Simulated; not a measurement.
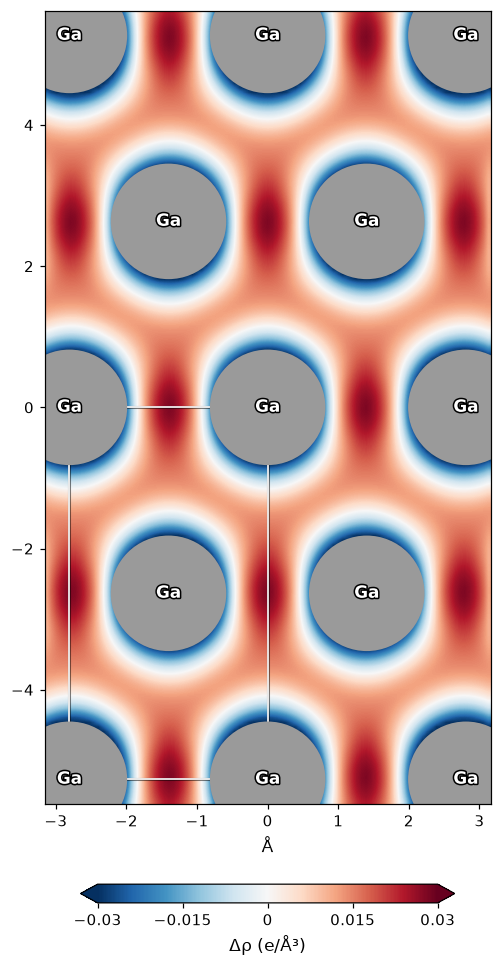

Figure 1: Ga. Density of the crystal less the sum of free-atom densities: a map on the (011) plane of the conventional cell, with grey discs over the atomic cores. Cores are masked to 0.8 Å (Ga).

Space group I4/mmm; the calculation finds a residual pressure of about 4 GPa at this fixed cell.

Method: DFT PBE, scalar-relativistic, plane waves, PAW.

Core electrons are frozen (PAW), so the fields are smoothed inside the atomic spheres.

Input

```
crystal:
  lattice:
    - [2.808, 0.0, 0.0]
    - [0.0, 2.808, 0.0]
    - [-1.404, -1.404, 2.229]
  atoms:
    - { symbol: Ga, position: [0.0, 0.0, 0.0] }
basis:
  ecutwfc: 420
  fft_grid_basis: typed
kpoints:
  mp_grid: { grid: [16, 16, 16] }
hamiltonian:
  xc: pbe
  pseudopotentials: { kind: paw }
scf:
  occupations: { method: gaussian, width: 0.05 }
output:
  forces: true
  stress: true
  eigenvalues: true
  bader: true
  write_density: true
  volumetric_format: npy
  elf: true
```

Command:

```sh
dft run input.yaml --threads 1 --pin off --max-ram 2560MiB --backend cpu --events-out ev --progress --plain --runs-dir out
```

The picture shows the conventional cell (a = 2.81 Å, b = 2.81 Å, c = 4.46 Å, α = 90.00°, β = 90.00°, γ = 90.00°).

Q: Read the map: where is density gained and where lost?

A: Ga–Ga (2.81 Å): Δρ is +0.03 e/Å³ at the midpoint.
- Over the whole cell, outside the masked cores, the largest gain, 0.03 e/Å³, lies 1.4 Å from a gallium nucleus, and the largest loss lies at the edge of the masked core of Ga.
- In all about 0.12 e an atom is rearranged against the free atoms.

Timing: the run behind this needed 15 s of wall time on one thread of Arm Neoverse N1, with a peak memory of 0.35 GiB. The host was shared, so the time is rough. The program was a development build.
